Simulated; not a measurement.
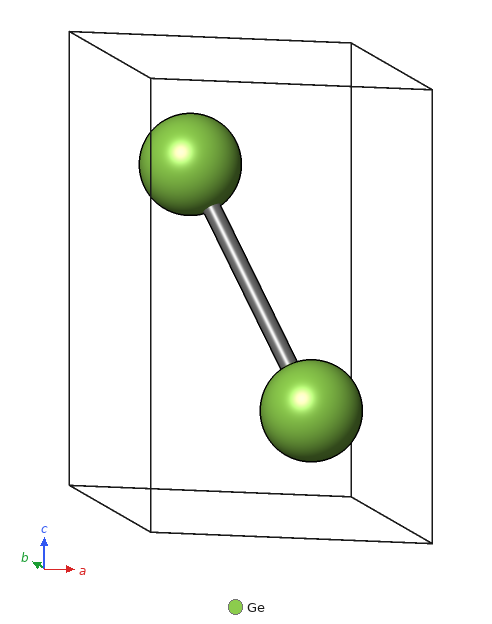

Ball-and-stick representation of a periodic structure, projected slightly off an axis. The box is the unit cell; atoms on or close to its faces, edges and corners are drawn wherever they repeat. Cell: a = 2.976 Å, b = 2.991 Å, c = 4.728 Å, α = 90.00°, β = 90.00°, γ = 119.83°.

The element is germanium. Strictly the space group is Cmcm (No. 63, within 0.01 Å). It is a distorted form of a primitive hexagonal structure, space group P6_3/mmc (No. 194) within 0.25 Å: hexagonal close-packed (Mg type). The cell holds two atoms.

The structure was taken from a structure listed in the Materials Project. Earlier steps of the study may have refined or changed the cell and positions. It was run through an electronic-structure code as a DFT input.

A run of the PBEsol single point behind this (2 atoms in its input) took 16 s of wall time on one thread of Intel Xeon at 2.7 GHz, with a peak memory of 0.56 GiB. The host was shared, and the program was a development build.
